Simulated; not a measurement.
**Field-gradient calculation of ZnF₂**

- system: ZnF₂ (Pbcn, 12 atoms in the cell)
- method: DFT, PBE, plane-wave PAW, default files, scalar-relativistic, no spin polarisation

The structure derives from a Materials Project entry. Figures and captions count atoms from 1; the log counts them from 0 in places.

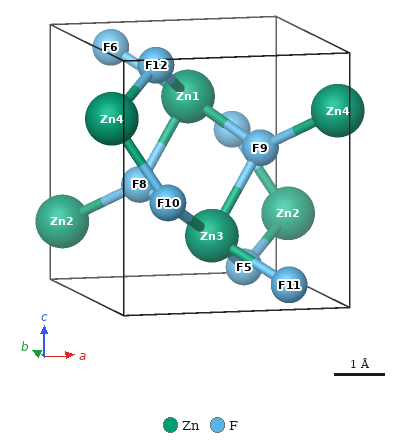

Fig. 1: The input geometry (ball-and-stick view of the cell of the calculation, seen slightly off an axis; atoms are numbered from 1 in the order of the input). Near neighbours in the crystal (not all of them lie inside the picture): Zn has 6 F at 1.99 to 2.08 Å; F has 3 Zn at 1.99 to 2.08 Å.

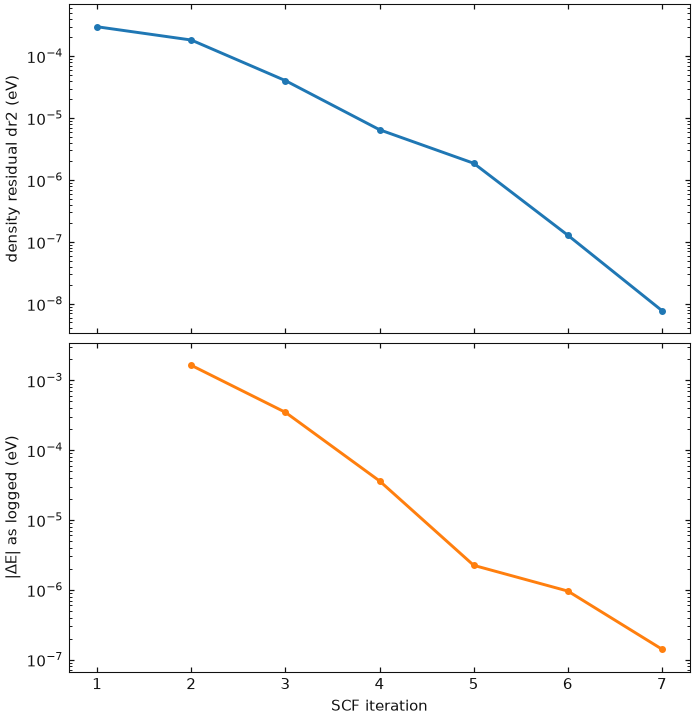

Fig. 2: Convergence of the self-consistent field: density residual dr2 and size of the energy change against the SCF iteration. The residual falls at every step.

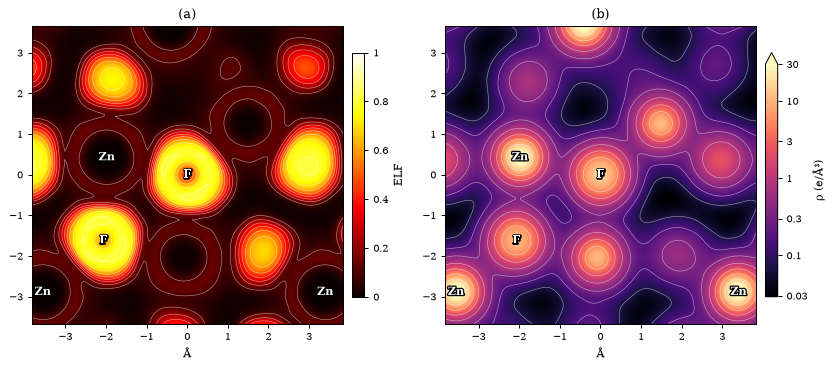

Fig. 3: (a) electron localisation function; (b) valence electron density on the (111) plane of the conventional cell. Atoms in the plane: Zn and F. Zn–F (1.99 Å): ρ at the midpoint is about 0.49 e/Å³; the ELF is about 0.15 at the midpoint. Zn–F (2.04 Å): the density is about 0.44 e/Å³ at the midpoint; the ELF is about 0.15 at the midpoint. Zn–F (2.08 Å): ρ is about 0.4 e/Å³ halfway; the ELF peaks at about 0.80 in the valence shell of F, 0.6 Å from its nucleus, and drops to about 0.10 between the two atoms. Away from the nuclei the density in this plane falls to 0.03 e/Å³ at its lowest. The fields are those of the smooth PAW valence density.

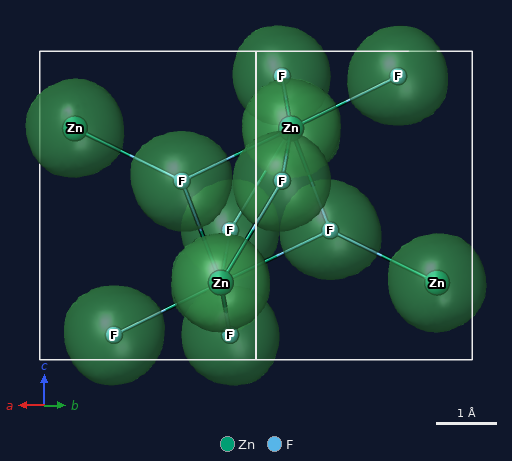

Fig. 4: Isosurface of the valence charge density (pseudo) at 0.6 e/Å³ (green), seen along [110]. Sticks mark near contacts. The outline is the cell set on symmetry axes. At this value the density breaks into separate islands; it holds about 80 % of the electrons treated as valence. It is pinched off along the Zn–F (1.99 Å), Zn–F (2.04 Å) and Zn–F (2.08 Å) contacts. On the grid the lowest density along these lines, outside the cores, is 0.49 e/Å³ (Zn–F, 1.99 Å), 0.44 e/Å³ (Zn–F, 2.04 Å) and 0.4 e/Å³ (Zn–F, 2.08 Å).

The input and output of the run follow.

## Input
```yaml
crystal:
  lattice:
    - [4.68134707, 0.0, 0.0]
    - [0.0, 5.65624053, 0.0]
    - [0.0, 0.0, 5.14288616]
  atoms:
    - { symbol: Zn, position: [0.5, 0.66262799, 0.75] }
    - { symbol: Zn, position: [0.0, 0.83737201, 0.25] }
    - { symbol: Zn, position: [0.5, 0.33737201, 0.25] }
    - { symbol: Zn, position: [0.0, 0.16262799, 0.75] }
    - { symbol: F, position: [0.73148075, 0.61147038, 0.08058668] }
    - { symbol: F, position: [0.23148075, 0.88852962, 0.91941332] }
    - { symbol: F, position: [0.76851925, 0.88852962, 0.58058668] }
    - { symbol: F, position: [0.26851925, 0.61147038, 0.41941332] }
    - { symbol: F, position: [0.73148075, 0.38852962, 0.58058668] }
    - { symbol: F, position: [0.23148075, 0.11147038, 0.41941332] }
    - { symbol: F, position: [0.76851925, 0.11147038, 0.08058668] }
    - { symbol: F, position: [0.26851925, 0.38852962, 0.91941332] }
kpoints:
  mp_grid: { grid: [6, 5, 5] }
scf:
  occupations: { method: fermi_dirac, width: 0.01 }
hamiltonian:
  xc: pbe
  pseudopotentials: { kind: paw }
output:
  forces: true
  stress: true
  populations: true
  efg: { quadrupole_moments_barn: { Zn: 0.122 }, contact_densities: true }
  write_density: true
  write_potential: true
  elf: true
  volumetric_format: npy
```

Run as:
```bash
dft run input.yaml --threads 1 --pin off --max-ram 3072MiB --backend cpu --events-out ev --progress --plain --runs-dir out
```

## What the program printed
```
Engine: dft, aarch64-unknown-linux-gnu
Pseudopotentials: kind: paw
Pseudopotential: Zn, paw, valence charge 12, recommended cutoff 420 eV (normal), Zn.paw
Pseudopotential: F, paw, valence charge 7, recommended cutoff 420 eV (normal), F.paw
Functional definition: PBE
  parameter kappa = 0.804
  parameter beta = 0.06672455060314922
  exchange = pbe_x(kappa = kappa, mu = beta*pi^2/3)
  correlation = pbe_c(beta = beta)
Crystal: 12 atoms, lattice volume = 136.178 Å³
Basis set: ecut = 420 eV, 2673 PW (Γ), exchange–correlation on 64×80×72 points (8 copies of the dense FFT grid, shifted against one another)
Bands: 64, of which v1, the nominal top of the filled ones, is band 52 counted from 1 (51 counted from 0)
Symmetry: 8 space group operations
Space group: Pbcn (ITA 60), of the structure as read, at distance tolerance 5.1e-5 Å
k-points: 36 of 150
Non-local potential: Zn, projectors of the file, l = 0: 2, l = 1: 2, l = 2: 3, l = 3: 1
Non-local potential: F, projectors of the file, l = 0: 2, l = 1: 2, l = 2: 1
PAW form: soft (Blöchl's): semilocal exchange-correlation on the pseudo side does not see the compensation charge
PAW one-centre angular grid: Zn, 590 points (default); XC on 64 Gauss nodes
PAW one-centre angular grid: F, 110 points (default); XC on 64 Gauss nodes
Initial density: superposition of atomic densities (neutral atoms: chi_scale 0, normalization atom), corrected by the library's trained network
Initial wavefunctions: pseudopotential atomic-orbital guess
Functional: x = pbe(κ = 0.804, μ = 0.2195149727645171), c = pbe(β = 0.06672455060314922)
SCF iter   1: F=—  HF=-19748.180457 eV  |F-HF|=—  |Δ(HF+E_count)|=         —  Δρ=8.80e-4  dr2=2.98e-4  ethr=1.77e-3  ⟨swp⟩=6.2  Hψ=9428  notcnv=0  defer=12
preconditioner: auto → Resta (q_TF=auto, 2.608 Å⁻¹)  ε∞=5.0  [insulator: Δε(μ)=3.714 eV  Ē_g=16.250 eV  σ=0.010 eV  W_gap=1.00  n_scr=38 (ndim 8)  ℏωp=32.5 eV  f_vac=0.094  D(μ)=0.00/eV (n_scr^D=0)  ε∞_Penn≈5.0]
SCF iter   2: F=—  HF=-19748.182097 eV  |F-HF|=—  |Δ(HF+E_count)|=   1.64e-3  Δρ=5.19e-4  dr2=1.82e-4  ethr=2.86e-7  ⟨swp⟩=2.8  Hψ=4891  notcnv=0  defer=259
SCF iter   3: F=—  HF=-19748.182445 eV  |F-HF|=—  |Δ(HF+E_count)|=   3.48e-4  Δρ=2.14e-4  dr2=4.02e-5  ethr=1.75e-7  ⟨swp⟩=2.0  Hψ=3732  notcnv=0  defer=259
SCF iter   4: F=—  HF=-19748.182409 eV  |F-HF|=—  |Δ(HF+E_count)|=   3.62e-5  Δρ=8.03e-5  dr2=6.47e-6  ethr=3.87e-8  ⟨swp⟩=2.0  Hψ=3453  notcnv=0  defer=259
SCF iter   5: F=—  HF=-19748.182411 eV  |F-HF|=—  |Δ(HF+E_count)|=   2.24e-6  Δρ=4.77e-5  dr2=1.86e-6  ethr=6.22e-9  ⟨swp⟩=2.0  Hψ=3629  notcnv=0  defer=259
SCF iter   6: F=—  HF=-19748.182410 eV  |F-HF|=—  |Δ(HF+E_count)|=   9.59e-7  Δρ=1.11e-5  dr2=1.28e-7  ethr=1.79e-9  ⟨swp⟩=2.0  Hψ=3629  notcnv=0  defer=259
SCF iter   7: F=-19748.182410 eV  HF=-19748.182410 eV  |F-HF|=1.64e-8  |Δ(HF+E_count)|=   1.41e-7  Δρ=2.58e-6  dr2=7.75e-9  ethr=9.62e-11  ⟨swp⟩=12.4  Hψ=15781  notcnv=0
SCF 1 converged in 7 iterations: F = -19748.182410 eV  dr2 = 7.75e-9
  greatest PAW one-centre occupation: 0.995 electrons in one spin orbital (limit 2), on the Zn atom at site 2 (counted from 0), in its partial waves of l = 2
SCF converged after 7 iterations
Free energy (F): -19748.182410 eV
Harris-Foulkes:  -19748.182410 eV  (|F-HF|=1.64e-8)
Internal energy: -19748.182410 eV  (E = F + TS)
E sigma→0 (E₀):  -19748.182410 eV
Fermi energy:    5.686946 eV
--- Per-component energies (eV) ---
  E_band       = -180.836824
  E_kinetic    = 2176.731549
  E_local      = -11353.580185  (includes V_loc(G=0)·N_el)
  E_nonlocal   = 3088.512618
  E_hartree    = 4552.650711
  E_xc         = -1177.805757
  E_vxc        = -1014.688406  (∫ρ·V_xc dr)
  E_paw        = -8955.644306  (= ΣΔE_a)
  E_vpaw       = -2183.125304  (= ΣTr[D̂ρ^β])
  E_aug_tail   = 0.015061  (compensation charges beyond the density's cutoff)
  E_ewald      = -8079.062102
  E_smearing   = -0.000000  (= −TS)
  E_closure    = 0.000000  (closes the sum)
  Σ components = -19748.182410   (vs F -19748.182410, Δ=0.00e0)
--- Forces (eV/Å), atoms counted from 1 ---
  atom   1  Zn     0.00000000     0.03048260    -0.00000000
  atom   2  Zn     0.00000000    -0.03048260     0.00000000
  atom   3  Zn     0.00000000    -0.03048260    -0.00000000
  atom   4  Zn     0.00000000     0.03048260     0.00000000
  atom   5  F      0.05971079    -0.01621633    -0.01266536
  atom   6  F      0.05971079     0.01621633     0.01266536
  atom   7  F     -0.05971079     0.01621633    -0.01266536
  atom   8  F     -0.05971079    -0.01621633     0.01266536
  atom   9  F      0.05971079     0.01621633    -0.01266536
  atom  10  F      0.05971079    -0.01621633     0.01266536
  atom  11  F     -0.05971079    -0.01621633    -0.01266536
  atom  12  F     -0.05971079     0.01621633     0.01266536
  max |Σ_I F_I| component: 3.47e-17 eV/Å
--- Stress (GPa, compression-positive) ---
        5.945843       0.000000       0.000000
        0.000000       6.305474       0.000000
        0.000000       0.000000       6.432652
  P = ⅓ Tr σ = 6.2280 GPa (62.280 kbar)
--- PAW observables at the nuclei: V_zz in 10²¹ V/m², potentials from the cell's mean, atoms counted from 1 ---
  atom   1  Zn V_zz =    -0.959110   η = 0.1773   by run symmetry: allowed   C_q = -2.8293 MHz
            electrostatic potential = -3942.564449 V   contact ρ = 166574.459259 e/Å³
  atom   2  Zn V_zz =    -0.959110   η = 0.1773   by run symmetry: allowed   C_q = -2.8293 MHz
            electrostatic potential = -3942.564449 V   contact ρ = 166574.459259 e/Å³
  atom   3  Zn V_zz =    -0.959110   η = 0.1773   by run symmetry: allowed   C_q = -2.8293 MHz
            electrostatic potential = -3942.564449 V   contact ρ = 166574.459259 e/Å³
  atom   4  Zn V_zz =    -0.959110   η = 0.1773   by run symmetry: allowed   C_q = -2.8293 MHz
            electrostatic potential = -3942.564449 V   contact ρ = 166574.459259 e/Å³
  atom   5  F  V_zz =    -8.697713   η = 0.6042   by run symmetry: allowed
            electrostatic potential = -737.858847 V   contact ρ = 3127.376978 e/Å³
  atom   6  F  V_zz =    -8.697713   η = 0.6042   by run symmetry: allowed
            electrostatic potential = -737.858847 V   contact ρ = 3127.376978 e/Å³
  atom   7  F  V_zz =    -8.697713   η = 0.6042   by run symmetry: allowed
            electrostatic potential = -737.858847 V   contact ρ = 3127.376978 e/Å³
  atom   8  F  V_zz =    -8.697713   η = 0.6042   by run symmetry: allowed
            electrostatic potential = -737.858847 V   contact ρ = 3127.376978 e/Å³
  atom   9  F  V_zz =    -8.697713   η = 0.6042   by run symmetry: allowed
            electrostatic potential = -737.858847 V   contact ρ = 3127.376978 e/Å³
  atom  10  F  V_zz =    -8.697713   η = 0.6042   by run symmetry: allowed
            electrostatic potential = -737.858847 V   contact ρ = 3127.376978 e/Å³
  atom  11  F  V_zz =    -8.697713   η = 0.6042   by run symmetry: allowed
            electrostatic potential = -737.858847 V   contact ρ = 3127.376978 e/Å³
  atom  12  F  V_zz =    -8.697713   η = 0.6042   by run symmetry: allowed
            electrostatic potential = -737.858847 V   contact ρ = 3127.376978 e/Å³
--- Band table (eV; the first three rows and the last of 36) ---
  k-point 0: bands = ["-17.8928", "-17.2973", "-17.2638", "-17.1478", "-17.1139", "-17.0805", "-17.0622", "-17.0103", "-1.8703", "-1.3677", "-1.2293", "-1.0948", "-0.9760", "-0.8875", "-0.7193", "-0.6587", "-0.5835", "-0.1687", "-0.0018", "0.1576", "0.1792", "0.1797", "0.2596", "0.3388", "0.4991", "0.8058", "0.8501", "0.9110", "0.9155", "0.9292", "0.9748", "0.9817", "1.2950", "1.3075", "1.4415", "1.6287", "1.8290", "1.9199", "2.1325", "2.2098", "2.2927", "2.5030", "2.5074", "2.6181", "2.6465", "2.8049", "2.8064", "2.9668", "3.3855", "3.6680", "3.7888", "3.8245", "7.5366", "12.3930", "12.8891", "13.3474", "13.7907", "14.1796", "14.5573", "16.3705", "17.3995", "17.6583", "17.7848", "17.8834"]
  k-point 1: bands = ["-17.8422", "-17.3462", "-17.2787", "-17.1349", "-17.1268", "-17.0678", "-17.0616", "-17.0162", "-1.8477", "-1.4179", "-1.2393", "-1.1367", "-0.9726", "-0.8083", "-0.6625", "-0.5561", "-0.5171", "-0.3840", "-0.0485", "0.1940", "0.2490", "0.2837", "0.3631", "0.4894", "0.5044", "0.7150", "0.7547", "0.8063", "0.9271", "0.9479", "0.9809", "1.1210", "1.1988", "1.2398", "1.5204", "1.6003", "1.6384", "1.8219", "2.0735", "2.1468", "2.2818", "2.2921", "2.4207", "2.6430", "2.7632", "2.7650", "2.7806", "3.3680", "3.4658", "3.5131", "3.7795", "3.8102", "8.0382", "12.0175", "12.4708", "13.3621", "14.1934", "14.2721", "14.8989", "15.7280", "17.2498", "17.3392", "17.6709", "17.7653"]
  k-point 2: bands = ["-17.7046", "-17.5197", "-17.2301", "-17.1709", "-17.1035", "-17.0734", "-17.0501", "-17.0315", "-1.7995", "-1.6852", "-1.1844", "-1.0945", "-0.6914", "-0.6726", "-0.5825", "-0.5206", "-0.3900", "-0.3778", "-0.2054", "0.1531", "0.2159", "0.2280", "0.3004", "0.3557", "0.6279", "0.8028", "0.8294", "0.8598", "0.9204", "0.9798", "1.0345", "1.0718", "1.0899", "1.1551", "1.4310", "1.4767", "1.5709", "1.6137", "2.0381", "2.2062", "2.2882", "2.2992", "2.3470", "2.6033", "2.6980", "2.7455", "2.9032", "3.0734", "3.7104", "3.7212", "3.7704", "3.7828", "9.2173", "10.6320", "12.7292", "13.1558", "14.1469", "14.7586", "15.2369", "15.8321", "16.5707", "16.6362", "17.2277", "17.3801"]
  k-point 35: bands = ["-17.3885", "-17.3885", "-17.2757", "-17.2757", "-17.1702", "-17.1702", "-17.1223", "-17.1223", "-1.5224", "-1.5224", "-1.4117", "-1.4117", "-0.7296", "-0.7296", "-0.6694", "-0.6694", "-0.2110", "-0.2110", "0.0460", "0.0460", "0.2488", "0.2488", "0.5461", "0.5461", "0.6164", "0.6164", "0.6793", "0.6793", "1.0011", "1.0011", "1.0465", "1.0465", "1.3044", "1.3044", "1.4917", "1.4917", "1.7671", "1.7671", "1.9757", "1.9757", "2.1570", "2.1570", "2.5537", "2.5537", "2.6863", "2.6863", "2.8424", "2.8424", "3.5093", "3.5093", "3.6742", "3.6742", "11.4356", "11.4356", "11.8901", "11.8901", "13.8881", "13.8881", "14.3778", "14.3778", "17.7377", "17.7377", "18.1736", "18.1736"]
--- Löwdin populations: 12 sites ---
  site symbol       q [e]
     0     Zn     10.4520
     1     Zn     10.4520
     2     Zn     10.4520
     3     Zn     10.4520
     4      F      7.7130
     5      F      7.7130
     6      F      7.7130
     7      F      7.7130
     8      F      7.7130
     9      F      7.7130
    10      F      7.7130
    11      F      7.7130
  spilling = 0.004690 (of n_electrons = 104.000000)
```

## File populations.tsv
```
# site	symbol	l	j	q
# orbitals = lowdin
# n_electrons = 104.000000
# spilling = 0.004690
0	Zn	0_4S	-	0.461683
0	Zn	2_3D	-	9.990270
1	Zn	0_4S	-	0.461683
1	Zn	2_3D	-	9.990270
2	Zn	0_4S	-	0.461683
2	Zn	2_3D	-	9.990270
3	Zn	0_4S	-	0.461683
3	Zn	2_3D	-	9.990270
4	F	0_2S	-	1.943517
4	F	1_2P	-	5.769532
5	F	0_2S	-	1.943517
5	F	1_2P	-	5.769532
6	F	0_2S	-	1.943517
6	F	1_2P	-	5.769532
7	F	0_2S	-	1.943517
7	F	1_2P	-	5.769532
8	F	0_2S	-	1.943517
8	F	1_2P	-	5.769532
9	F	0_2S	-	1.943517
9	F	1_2P	-	5.769532
10	F	0_2S	-	1.943517
10	F	1_2P	-	5.769532
11	F	0_2S	-	1.943517
11	F	1_2P	-	5.769532
```

## File rho_z.tsv
```
# z_ang	rho[e/angstrom^3]
# format = dft-planar-average/11
# lattice	4.681347070	0.000000000	0.000000000
# lattice	0.000000000	5.656240530	0.000000000
# lattice	0.000000000	0.000000000	5.142886160
# sites	12
# site	30	2.340673535	3.747983293	3.857164620
# site	30	0.000000000	4.736377502	1.285721540
# site	30	2.340673535	1.908257237	1.285721540
# site	30	0.000000000	0.919863028	3.857164620
# site	9	3.424315266	3.458623546	0.414448121
# site	9	1.083641731	5.025737249	4.728438039
# site	9	3.597705339	5.025737249	2.985891201
# site	9	1.257031804	3.458623546	2.156994959
# site	9	3.424315266	2.197616984	2.985891201
# site	9	1.083641731	0.630503281	2.156994959
# site	9	3.597705339	0.630503281	0.414448121
# site	9	1.257031804	2.197616984	4.728438039
0.000000	6.080125e-1
0.142858	6.560142e-1
0.285716	7.448447e-1
0.428574	7.774750e-1
0.571432	7.144807e-1
0.714290	6.058740e-1
0.857148	5.780022e-1
1.000006	7.569681e-1
1.142864	1.095355e0
1.285722	1.280716e0
1.428579	1.095355e0
1.571437	7.569681e-1
1.714295	5.780022e-1
1.857153	6.058740e-1
2.000011	7.144807e-1
2.142869	7.774750e-1
2.285727	7.448447e-1
2.428585	6.560142e-1
2.571443	6.080125e-1
2.714301	6.560142e-1
2.857159	7.448447e-1
3.000017	7.774750e-1
3.142875	7.144807e-1
3.285733	6.058740e-1
3.428591	5.780022e-1
3.571449	7.569681e-1
3.714307	1.095355e0
3.857165	1.280716e0
4.000023	1.095355e0
4.142881	7.569681e-1
4.285738	5.780022e-1
4.428596	6.058740e-1
4.571454	7.144807e-1
4.714312	7.774750e-1
4.857170	7.448447e-1
5.000028	6.560142e-1
```

## File v_z.tsv
```
# z_ang	v_es[eV]	v_tot[eV]
# format = dft-planar-average/11
# xc	pbe
# density_cutoff_ev	1680
# datasets	Zn=:simpson_from_first_knot:soft	F=:simpson_from_first_knot:soft
# lattice	4.681347070	0.000000000	0.000000000
# lattice	0.000000000	5.656240530	0.000000000
# lattice	0.000000000	0.000000000	5.142886160
# sites	12
# site	30	2.340673535	3.747983293	3.857164620
# site	30	0.000000000	4.736377502	1.285721540
# site	30	2.340673535	1.908257237	1.285721540
# site	30	0.000000000	0.919863028	3.857164620
# site	9	3.424315266	3.458623546	0.414448121
# site	9	1.083641731	5.025737249	4.728438039
# site	9	3.597705339	5.025737249	2.985891201
# site	9	1.257031804	3.458623546	2.156994959
# site	9	3.424315266	2.197616984	2.985891201
# site	9	1.083641731	0.630503281	2.156994959
# site	9	3.597705339	0.630503281	0.414448121
# site	9	1.257031804	2.197616984	4.728438039
0.000000	4.839620e0	-5.599026e0
0.142858	4.909599e0	-5.452077e0
0.285716	4.823894e0	-5.377045e0
0.428574	4.054081e0	-5.996097e0
0.571432	3.089935e0	-6.869695e0
0.714290	2.473966e0	-7.488135e0
0.857148	2.262113e0	-7.775534e0
1.000006	2.411763e0	-7.692123e0
1.142864	2.475450e0	-7.652689e0
1.285722	2.317758e0	-7.817917e0
1.428579	2.475450e0	-7.652689e0
1.571437	2.411763e0	-7.692123e0
1.714295	2.262113e0	-7.775534e0
1.857153	2.473966e0	-7.488135e0
2.000011	3.089935e0	-6.869695e0
2.142869	4.054081e0	-5.996097e0
2.285727	4.823894e0	-5.377045e0
2.428585	4.909599e0	-5.452077e0
2.571443	4.839620e0	-5.599026e0
2.714301	4.909599e0	-5.452077e0
2.857159	4.823894e0	-5.377045e0
3.000017	4.054081e0	-5.996097e0
3.142875	3.089935e0	-6.869695e0
3.285733	2.473966e0	-7.488135e0
3.428591	2.262113e0	-7.775534e0
3.571449	2.411763e0	-7.692123e0
3.714307	2.475450e0	-7.652689e0
3.857165	2.317758e0	-7.817917e0
4.000023	2.475450e0	-7.652689e0
4.142881	2.411763e0	-7.692123e0
4.285738	2.262113e0	-7.775534e0
4.428596	2.473966e0	-7.488135e0
4.571454	3.089935e0	-6.869695e0
4.714312	4.054081e0	-5.996097e0
4.857170	4.823894e0	-5.377045e0
5.000028	4.909599e0	-5.452077e0
```

## Key numbers

| quantity | value |
| --- | --- |
| outcome | converged |
| space group (tolerance 0.01 Å) | Pbcn (60) |
| electrons treated | 104 |
| free energy | −19748.1824 eV |
| Fermi energy | 5.687 eV |
| gap on the k-point mesh | 3.71 eV |
| pressure | 6.23 GPa |
| field gradient V_zz (10²¹ V/m²) | Zn −0.96, Zn −0.96, Zn −0.96, Zn −0.96, F −8.70, F −8.70, F −8.70, F −8.70 (the first 8 of 12 sites) |
| largest force (length of the vector) | 0.063 eV/Å |
| hardware | 1 thread of Arm Neoverse V1, 24 GiB of memory available, shared host |
| wall time | 30 s |
| peak memory | 0.53 GiB |

## Remarks

The cell is under a pressure of 6.2 GPa at this level, so it is not at its equilibrium volume.
